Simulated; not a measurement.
System: AlO2.

```
Al O
1.0
     3.19294    0.00000    0.00000
     0.00000   11.46141    0.00000
     0.00000    0.00000    3.34451
Al O
4 8
Direct
  0.00000 0.66763 0.25000
  0.50000 0.16763 0.25000
  0.00000 0.33237 0.75000
  0.50000 0.83237 0.75000
  0.00000 0.29521 0.25000
  0.50000 0.79521 0.25000
  0.00000 0.70479 0.75000
  0.50000 0.20479 0.75000
  0.00000 0.05906 0.25000
  0.50000 0.55906 0.25000
  0.00000 0.94094 0.75000
  0.50000 0.44094 0.75000
```

Space group Cmcm; a structure from a database of computed crystals, not necessarily the ambient phase; changed on purpose from its base cell (strain +0.080 along x and y, -0.080 along z, atoms carried along); not relaxed (largest force 1.8 eV/Å); spin-polarised.

All numbers below come from DFT PBE+D3(BJ), scalar-relativistic, plane waves, PAW.

**What will maps of the valence pseudo-density, electron localisation function and spin density show?**

Al–O (1.73 Å): ρ at the midpoint is about 0.84 e/Å³; the ELF peaks at about 0.85 in the valence shell of O, 0.7 Å from its nucleus, and is about 0.85 at the midpoint.
The largest spin moments sit on O: +0.8 μB (×4) in one cell of 12 atoms: parallel main moments (a ferromagnetic arrangement) in this solution. The cell of the calculation (6 atoms) carries 2.0 μB of net spin moment.

**Metal or insulator at this level of theory?**

It is metallic or semimetallic at this level of theory: no gap opens.

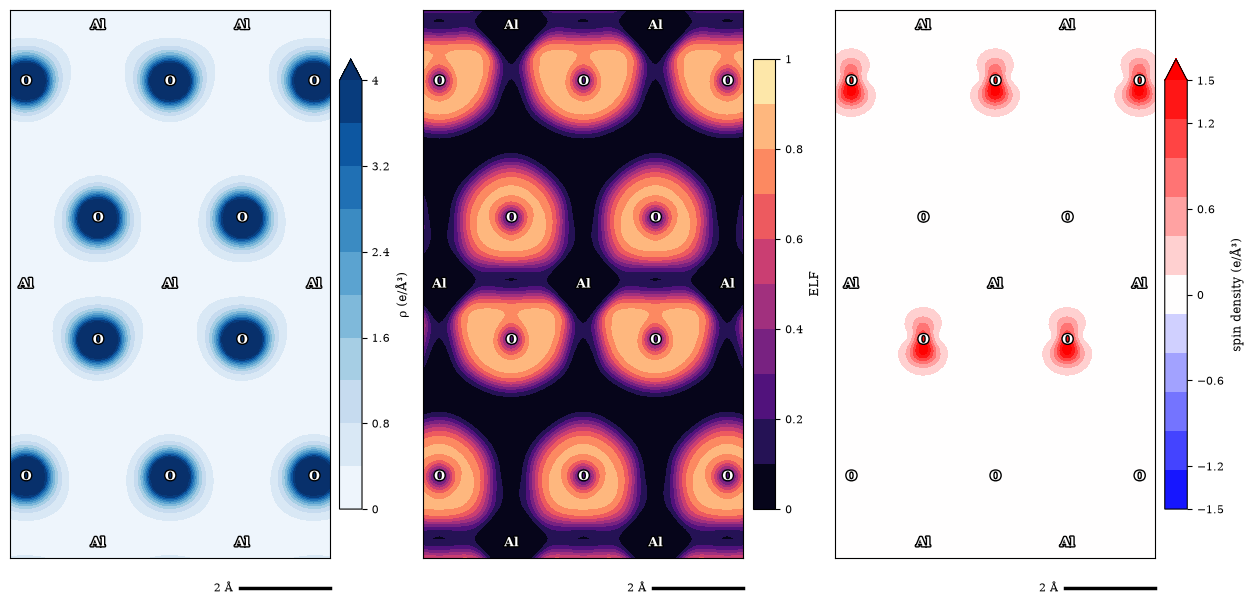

Computed valence pseudo-density, electron localisation function and spin density on the (001) plane of the conventional cell, in this order. 

Core electrons are frozen (PAW), and the valence fields are smoothed inside the atomic spheres.

The PBE+D3(BJ) single point behind this (6 atoms in its input) took 60 s of wall time on 2 threads of Intel Xeon 6975P-C (Granite Rapids), with a peak memory of 1.2 GiB. The command was `dft run input.yaml --threads 2 --pin off --max-ram 5120MiB --backend cpu --events-out ev --progress --plain --runs-dir out`. The host was shared, and the program was a development build.
